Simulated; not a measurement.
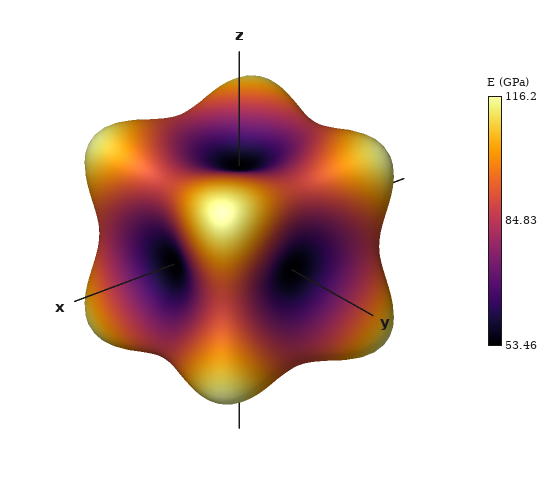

The picture above shows the Young's modulus as a surface whose radius and colour give its value in each direction for ZnS, space group F-43m (No. 216).

Structure:
```
CELL_PARAMETERS angstrom
0.00000 2.70200 2.70200
2.70200 0.00000 2.70200
2.70200 2.70200 0.00000
ATOMIC_POSITIONS crystal
Zn 0.75000 0.75000 0.75000
S 0.00000 0.00000 0.00000
```

Calculation: plane-wave DFT, no spin polarisation; elastic constants in Voigt order on the axes of the given cell. Level: rPW86-PBE with rVV10.

- k mesh: 6×6×6
- occupations: fixed
- potentials: built-in PAW
- wave cutoff: 420 eV
- density cutoff: 2100 eV

### Between which limits does E lie over all directions?

Over all directions E runs from 53 to 116 GPa, a ratio of 2.2.

### What is E along the Cartesian axes and along their diagonal?

E is 53 GPa along x, y and z alike, and 116 GPa along the body diagonal x + y + z.

Caveats: the functional was run on potentials made for another functional.

The computed values:

Stiffness matrix C (GPa), Voigt order:
```json
{"": "xx", "xx": "105.6", "yy": "67.1", "zz": "67.1", "yz": "0.0", "xz": "0.0", "xy": "0.0"}
{"": "yy", "xx": "67.1", "yy": "105.6", "zz": "67.1", "yz": "0.0", "xz": "0.0", "xy": "0.0"}
{"": "zz", "xx": "67.1", "yy": "67.1", "zz": "105.6", "yz": "0.0", "xz": "0.0", "xy": "0.0"}
{"": "yz", "xx": "0.0", "yy": "0.0", "zz": "0.0", "yz": "46.2", "xz": "0.0", "xy": "0.0"}
{"": "xz", "xx": "0.0", "yy": "0.0", "zz": "0.0", "yz": "0.0", "xz": "46.2", "xy": "0.0"}
{"": "xy", "xx": "0.0", "yy": "0.0", "zz": "0.0", "yz": "0.0", "xz": "0.0", "xy": "46.2"}
```

Time and hardware: the run behind this (2 atoms in its input) took 17 s of wall time on 2 threads of Arm Neoverse V1. The host was shared with other jobs. The program was a development build.
